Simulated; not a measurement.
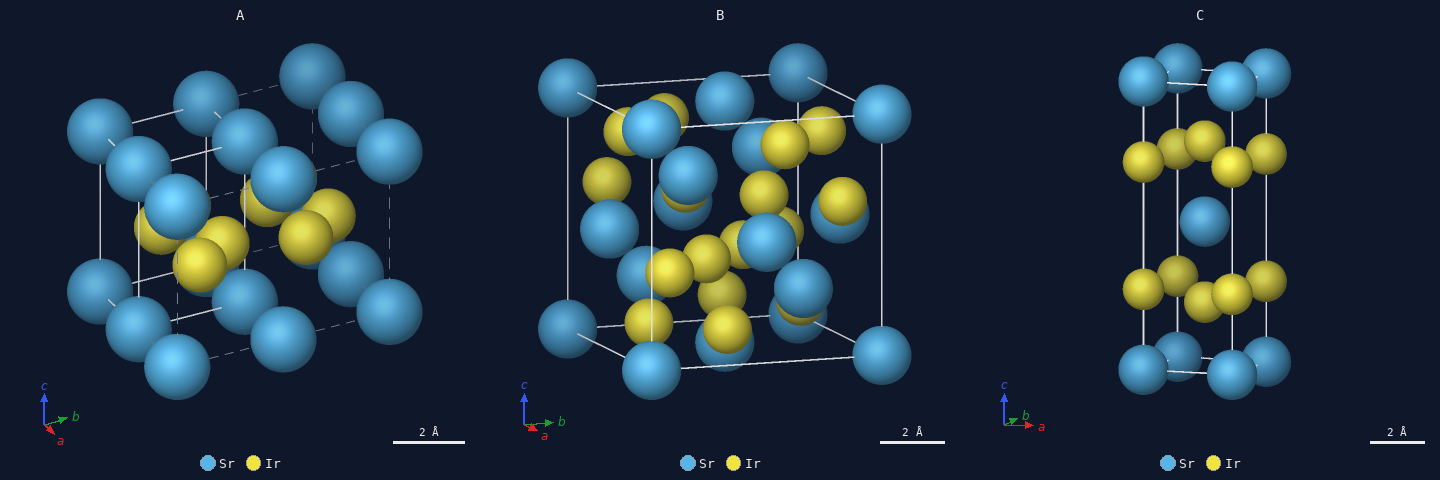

Three structures of SrIr2, each relaxed to rest (conventional cells in solid outline, small ones repeated, each panel with its own scale). Method: DFT PBE, scalar-relativistic, plane waves, PAW, without spin polarisation.

**Name the structure in each panel.**

A: AlB₂ type, P6/mmm; B: cubic Laves phase (C15, MgCu₂ type), Fd-3m; C: 6 atoms a cell on a body-centred tetragonal lattice, I4/mmm.

**Rank them by energy, lowest first.**

B, then A (+123 meV/atom) and C (+393 meV/atom), energies at zero smearing.

**Collect the results in a table.**

| panel | structure | E − E(lowest) (meV/atom) | volume (Å³/atom) | gap (eV) |
| --- | --- | --- | --- | --- |
| B | Fd-3m | 0 | 19.4 | metal |
| A | P6/mmm | 123 | 24.2 | metal |
| C | I4/mmm | 393 | 22.3 | metal |

Some of these may be structure types tried for this composition rather than known phases, and the most stable form need not be among them. Gaps are taken on the k-mesh, the band path or extra points of each run.

Time and hardware: 3 timed runs behind this (PBE cell relaxation; inputs of 3 to 6 atoms) needed 52 s to 5.5 min of wall time each, on one thread of Intel Xeon Platinum 8259CL (Skylake/Cascade Lake), where recorded. Some hosts were shared with other jobs. The program was a development build.
